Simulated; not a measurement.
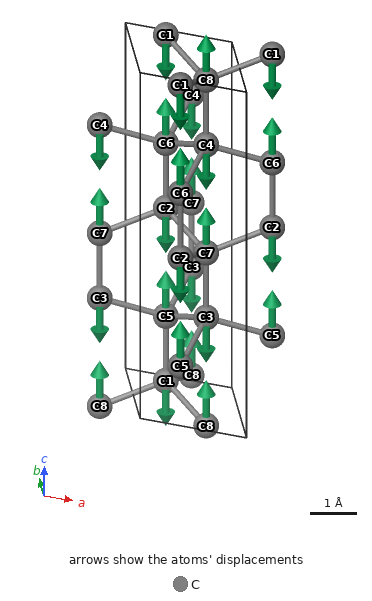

Lattice vibrations of solid C, space group P6₃/mmc (No. 194), at the zone centre of a doubled cell. The levels lie at 390 (×4), 527 (×2), 700 (×2), 1040, 1179 (×2), 1234 (×4), 1237, 1264, 1279 (×2), 1294 (×2) cm⁻¹. One mode is drawn. Displacements are drawn as green arrows; their common scale and sign are arbitrary. A ball-and-stick model of the cell of the calculation, seen from a free direction.

These are results of DFT PBE, scalar-relativistic, plane waves, PAW, not measurements. Settings: plane-wave cutoff 420 eV; k-point mesh 12 × 12 × 4; occupations gaussian; smearing width 0.05 eV; no spin polarisation.

Frequencies are those without the non-analytic (LO–TO) term.

Question: Which of these frequencies is the drawn mode's?

Answer: The level at 1264 cm⁻¹. This is a non-degenerate mode, level 8 of 10, counted from below (the three translations aside). All motion is along c of the drawn cell; atoms of one kind move against one another, with no net shift of their sublattice; it stretches the C–C bonds (1.57 Å). It repeats in both halves of the doubled cell: it is a zone-centre mode of the crystal.

Cost: the PBE phonon run behind this took 17 s (wall time) on 2 threads of Intel Xeon Platinum 8259CL (Skylake/Cascade Lake), with a peak memory of 0.55 GiB. Command: `dft run input.yaml --threads 2 --pin off --max-ram 5120MiB --backend cpu --events-out ev --progress --plain --runs-dir out`. The host was shared with other jobs. The program was a development build.
